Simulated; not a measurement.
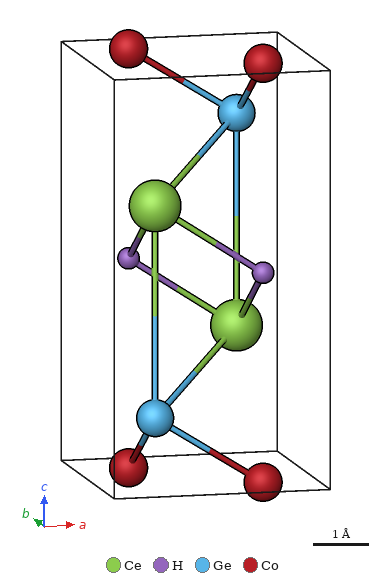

The image is a ball-and-stick drawing of a crystal, viewed slightly off an axis. The wireframe shows the simulation cell.

```xyz
8
Lattice="4.0735 0.0000 0.0000 0.0000 4.0735 0.0000 0.0000 0.0000 7.7992" Properties=species:S:1:pos:R:3 pbc="T T T"
Ce    1.0184    1.0184    5.2325
Ce    3.0552    3.0552    2.5667
H     1.0184    3.0552    3.8996
H     3.0552    1.0184    3.8996
Ge    1.0184    1.0184    1.2814
Ge    3.0552    3.0552    6.5178
Co    3.0552    1.0184    0.0000
Co    1.0184    3.0552    0.0000
```

Computational set-up: DFT, PAW plane waves, r2SCAN, a 500 eV plane-wave basis, k-point mesh 6×6×3, Fermi-Dirac smearing of 0.1 eV, no spin polarisation (a spin-restricted run, not always the ground state).

**How are the electrons shared out in a Bader analysis?**

Ce +1.63 e; Co -0.26 e; Ge -0.69 e; H -0.68 e.

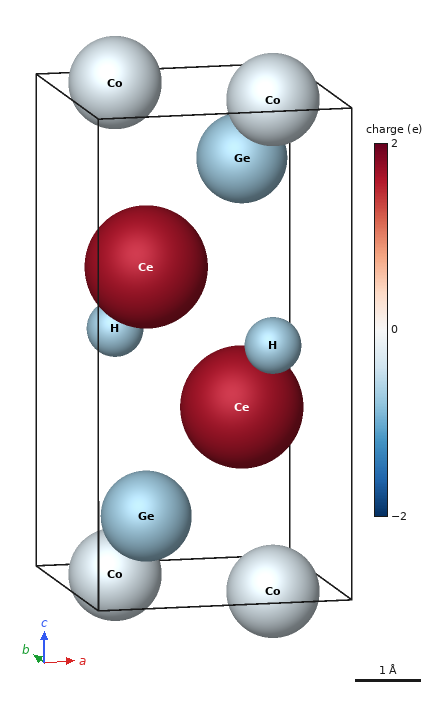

The atoms coloured by those charges.

About the cell: it is a structure as deposited in the Crystallography Open Database, scaled to 102.5 % of the listed volume, and it is unrelaxed. It was run through an electronic-structure code as a DFT input.

At this level of theory the cell isn't at rest (stretched, at -9 GPa), so its distances can differ from those at equilibrium, the more so the softer the solid.

Cost: the run behind this (8 atoms in its input) took 2.4 min of wall time on one thread (processor not recorded). The program was a development build.
